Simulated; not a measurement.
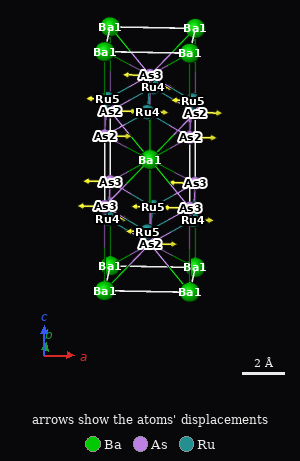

One vibrational mode of solid BaAs₂Ru₂ at the zone centre. The yellow arrows give the relative displacements of the atoms. A ball-and-stick model of the conventional cell (2 times the calculation's cell), seen from a free direction. Lengths and directions refer to the drawn axes.

These are results of an electronic-structure code, DFT PBEsol, scalar-relativistic, plane waves, PAW, not measurements. Set-up: plane-wave cutoff 420 eV; k-point mesh 12 × 12 × 12; occupations fermi dirac; smearing width 0.15 eV; no spin polarisation.

The frequencies depend somewhat on the k-mesh and the smearing.

Question: What mode is this, and where does it lie in the spectrum?

Answer: This is the E_g mode (doubly degenerate; one member of the set is drawn) at 145 cm⁻¹, optical level 3 of 8, counted from below, Raman-active by symmetry. The Ba atoms stay at rest; atoms of one kind move against one another, with no net shift of any sublattice; the kinetic energy is shared as As 59 %, Ru 41 %.

Cost: the PBEsol phonon run behind this took 11 min of wall time on 2 threads of Arm Neoverse V2, with a peak memory of 4.1 GiB. The command was `dft run input.yaml --threads 2 --pin off --max-ram 7168MiB --backend cpu --events-out ev --progress --plain --runs-dir out`. The host was shared, so the time is rough. The program was a development build.
